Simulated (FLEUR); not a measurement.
# A series of single points on InP

System: InP (P6₃mc, 4 atoms in the cell).
Method: Kohn-Sham DFT of a periodic cell, PBE, all-electron, no spin polarisation (FLEUR MaX-R8.1 (patched build s14)).

The 7 runs differ only in the geometry, by an even scaling of the cell at fixed fractional positions. The structure derives from a Materials Project entry.

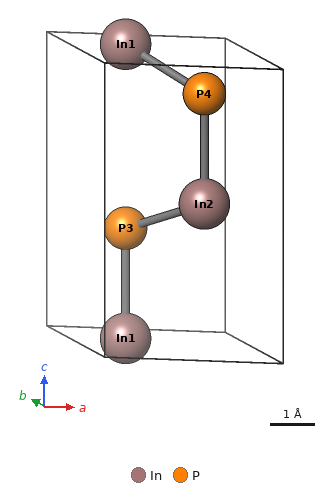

Figure 1. The structure of run 4 (ball-and-stick view of the cell of the calculation, seen slightly off an axis; atoms are numbered from 1 in the order of the input).

## Input of run 4
```
<?xml version="1.0" encoding="UTF-8" standalone="no"?>
<fleurInput fleurInputVersion="0.39">
   <comment>
      InP                                                                                                 
   </comment>
   <calculationSetup>
      <cutoffs Kmax="4.06" Gmax="12.6" GmaxXC="12.6" numbands="0"/>
      <scfLoop itmax="60" minDistance="0.00001" maxIterBroyd="15" imix="Anderson" alpha="0.05" precondParam="0.0" spinf="2.0"/>
      <coreElectrons ctail="T" frcor="F" kcrel="0" coretail_lmax="0"/>
      <xcFunctional name="pbe" relativisticCorrections="F"/>
      <magnetism jspins="1"/>
      <soc l_soc="F" theta="0.0" phi="0.0" spav="F"/>
      <expertModes spex="0" secvar="F"/>
      <geometryOptimization l_f="T" forcealpha="1.0" forcemix="BFGS" epsdisp="0.0005" epsforce="0.0002"/>
      <ldaU l_linMix="F" mixParam="0.05" spinf="1.0"/>
   </calculationSetup>
   <cell>
      <bzIntegration valenceElectrons="64.0" mode="hist" fermiSmearingEnergy="0.00183747">
         <kPointListSelection listName="default-1"/>
         <!-- k-points included here -->
         <xi:include xmlns:xi="http://www.w3.org/2001/XInclude" href="kpts.xml"> </xi:include>
      </bzIntegration>
      <!-- symmetry operations included here -->
      <xi:include xmlns:xi="http://www.w3.org/2001/XInclude" href="sym.xml"> </xi:include>
      <bulkLattice scale="1.0">
         <bravaisMatrix>
            <row-1>    7.8765875917645829     0.0000000000000000     0.0000000000000000</row-1>
            <row-2>   -3.9382937957878053     6.8213249495213866     0.0000000000000000</row-2>
            <row-3>    0.0000000000000000     0.0000000000000000    12.9257079272835824</row-3>
         </bravaisMatrix>
      </bulkLattice>
   </cell>
   <atomSpecies>
      <species name="Indium (In)" element="In" atomicNumber="49">
         <mtSphere radius="2.37" gridPoints="807" logIncrement="0.016"/>
         <atomicCutoffs lmax="10" lnonsphr="8"/>
         <electronConfig flipSpins="F">
            <coreConfig>(1s1/2) (2s1/2) (2p1/2) (2p3/2) (3s1/2) (3p1/2) (3p3/2) (3d3/2) (3d5/2)</coreConfig>
            <valenceConfig>(4s1/2) (4p1/2) (4p3/2) (5s1/2) (4d3/2) (4d5/2) (5p1/2) (5p3/2)</valenceConfig>
            <stateOccupation state="(5p1/2)" spinUp="0.166667" spinDown="0.166667"/>
            <stateOccupation state="(5p3/2)" spinUp="0.333333" spinDown="0.333333"/>
         </electronConfig>
         <energyParameters s="5" p="5" d="4" f="4"/>
         <lo type="SCLO" l="0" n="4" eDeriv="0"/>
         <lo type="SCLO" l="1" n="4" eDeriv="0"/>
         <lo type="SCLO" l="1" n="4" eDeriv="1"/>
         <lo type="SCLO" l="2" n="4" eDeriv="2"/>
         <lo type="SCLO" l="3" n="4" eDeriv="2"/>
      </species>
      <species name="Phosphorous (P)" element="P" atomicNumber="15">
         <mtSphere radius="1.97" gridPoints="671" logIncrement="0.017"/>
         <atomicCutoffs lmax="8" lnonsphr="6"/>
         <electronConfig flipSpins="F">
            <coreConfig>(1s1/2) (2s1/2)</coreConfig>
            <valenceConfig>(2p1/2) (2p3/2) (3s1/2) (3p1/2) (3p3/2)</valenceConfig>
            <stateOccupation state="(3p1/2)" spinUp="0.500000" spinDown="0.500000"/>
            <stateOccupation state="(3p3/2)" spinUp="1.000000" spinDown="1.000000"/>
         </electronConfig>
         <energyParameters s="3" p="3" d="3" f="4"/>
         <lo type="SCLO" l="1" n="2" eDeriv="0"/>
         <lo type="SCLO" l="0" n="3" eDeriv="2"/>
         <lo type="SCLO" l="2" n="3" eDeriv="2"/>
         <lo type="SCLO" l="3" n="4" eDeriv="2"/>
      </species>
   </atomSpecies>
   <atomGroups>
      <atomGroup species="Indium (In)">
         <relPos label="                   1">1.000/3.000 -1.000/3.000 .0001962500</relPos>
         <relPos label="                   2">-1.000/3.000 1.000/3.000 -.4998037500</relPos>
         <force calculate="T" relaxXYZ="TTT"/>
      </atomGroup>
      <atomGroup species="Phosphorous (P)">
         <relPos label="                   3">1.000/3.000 -1.000/3.000 .3748047500</relPos>
         <relPos label="                   4">-1.000/3.000 1.000/3.000 -.1251952500</relPos>
         <force calculate="T" relaxXYZ="TTT"/>
      </atomGroup>
   </atomGroups>
   <output dos="F" band="F" slice="F">
      <checks vchk="F" cdinf="F"/>
      <bandDOS minEnergy="-.5*Htr" maxEnergy="0.5*Htr" sigma="0.015" storeEVData="T"/>
      <vacuumDOS vacdos="F" integ="F" star="F" nstars="0" locx1="0.0" locy1="0.0" locx2="0.0" locy2="0.0" nstm="0" tworkf="0.0"/>
      <unfoldingBand unfoldBand="F" supercellX="1" supercellY="1" supercellZ="1"/>
      <plotting iplot="0" polar="F">
         <plot TwoD="T" vec1="  1.0  0.0  0.0" vec2="  0.0  1.0  0.0" vec3="  0.0  0.0  1.0" zero="  0.0  0.0  0.0" file="plot"/>
      </plotting>
      <chargeDensitySlicing numkpt="0" minEigenval="0.0" maxEigenval="0.0" nnne="0" pallst="F"/>
      <specialOutput eonly="F"/>
      <magneticCircularDichroism mcd="F" energyLo="-10.0" energyUp="0.0"/>
   </output>
  <!-- We include the file relax.xml here to enable relaxations (see documentation) -->
  <xi:include xmlns:xi="http://www.w3.org/2001/XInclude" href="relax.xml"> <xi:fallback/> </xi:include>
</fleurInput>
```

Command:
```bash
inpgen -f crystal.txt -profile fastHighL; fleur
```

Run 5 has the same physical settings and fractional positions; its lattice vectors (Å) are:
```
   4.195715    0.000000    0.000000
  -2.097857    3.633596    0.000000
   0.000000    0.000000    6.885289
```

## Results, with one run withheld

```tsv
run	volume per atom (Å³)	free energy per atom, from the lowest run given (meV)	gap on the mesh (eV)
1	24.184	41.77	1.00
2	24.699	23.71	0.88
3	25.213	11.01	0.77
4	25.728	3.22	0.65
5	26.242	?	?
6	26.757	0.00	0.43
7	27.272	3.93	0.33
```

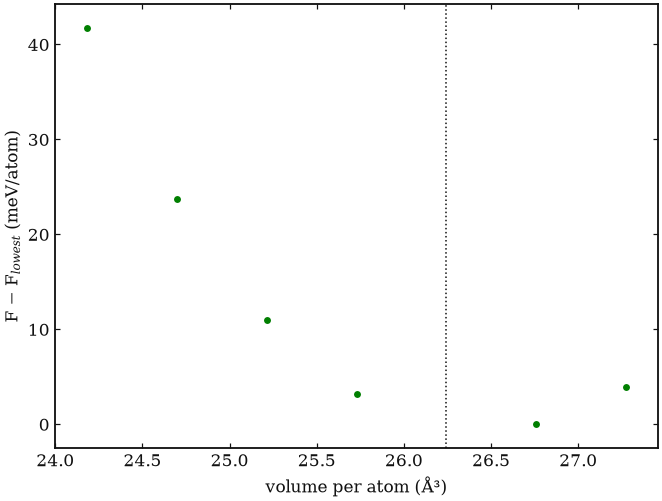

Figure 2. Free energy per atom of the runs given; the dotted line marks run 5.

Estimate the energy of run 5 from the others.

A cubic polynomial in V^(−2/3) (the Birch–Murnaghan form), fitted to the 6 runs given, misses them by at most 0.04 meV per atom. With x = V^(−2/3) − 0.11511 Å⁻², it reads F = 4.6387 + 4318.3 x + 8.8675e+05 x² + 1.6064e+06 x³ (meV per atom). At run 5 it gives −0.35 meV per atom, and the run itself gives −0.35. The fit has its minimum at 26.446 Å³ per atom, where V d²F/dV² gives 59.8 GPa. Cell shape and fractional positions are held, so this is the stiffness under even scaling; the relaxed bulk modulus wasn't computed. The gap on the mesh goes, without turning, from 1.00 eV in run 1 to 0.33 eV in run 7; run 5 has 0.54 eV. These are gaps of this functional on this mesh, which can miss the band edges; they aren't the measured gap.

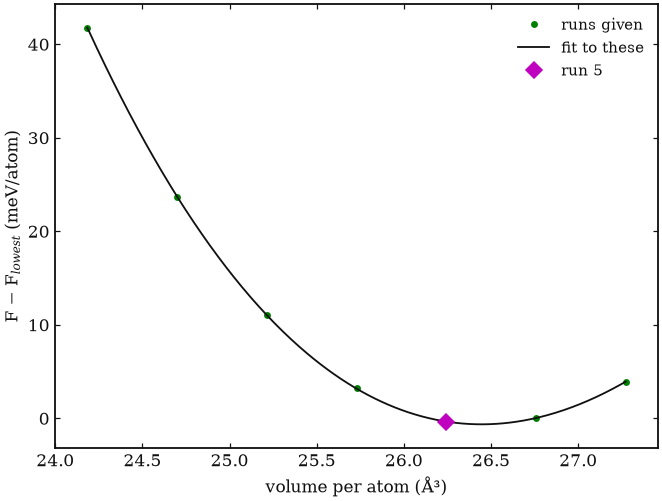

Figure 3. The fit and the withheld run.

## Output (run 5)
```
Welcome to FLEUR        (www.flapw.de)
      MaX-Release 8.1          (www.max-centre.eu)

 ========== k-point set info ==========
 Selected k-point list: default-1
 k-point list type: mesh
 7 x 7 x 4
 Number of k points: 24

 ------------Calculation Setup---------------------------
 Number of OMP-threads    :            1
 Number of basis functions:          960
 Approximate size of matrices (H+S) per k-point:         0.027 GB
 --------------------------------------------------------

 Iteration:     1   Distance:       7.21789373 me/bohr^3

 Iteration:     2   Distance:       6.55722036 me/bohr^3

 Iteration:     3   Distance:       3.25158011 me/bohr^3

 Iteration:     4   Distance:       0.98462560 me/bohr^3

 Iteration:     5   Distance:       0.72512120 me/bohr^3

 Iteration:     6   Distance:       0.20067806 me/bohr^3

 Iteration:     7   Distance:       0.13016499 me/bohr^3

 Iteration:     8   Distance:       0.02527347 me/bohr^3

 Iteration:     9   Distance:       0.00414572 me/bohr^3

 Iteration:    10   Distance:       0.00215273 me/bohr^3

 Iteration:    11   Distance:       0.00067758 me/bohr^3

 Iteration:    12   Distance:       0.00020882 me/bohr^3

 Iteration:    13   Distance:       0.00015535 me/bohr^3

 Iteration:    14   Distance:       0.00002834 me/bohr^3

 Iteration:    15   Distance:       0.00001042 me/bohr^3

 Iteration:    16   Distance:       0.00000965 me/bohr^3

 ********************************************************************
 Run finished successfully
 Stop message:
   all done
 ********************************************************************
```

Wall time of the runs with 4 atoms in the input: PBE equation of state (6 runs), 3 to 3.6 min each; PBE single point, 3.9 min. They ran on one thread of Intel Xeon Platinum 8488C (Sapphire Rapids). The times give a sense of scale, and aren't a controlled comparison. The hosts were shared, so the times are rough.
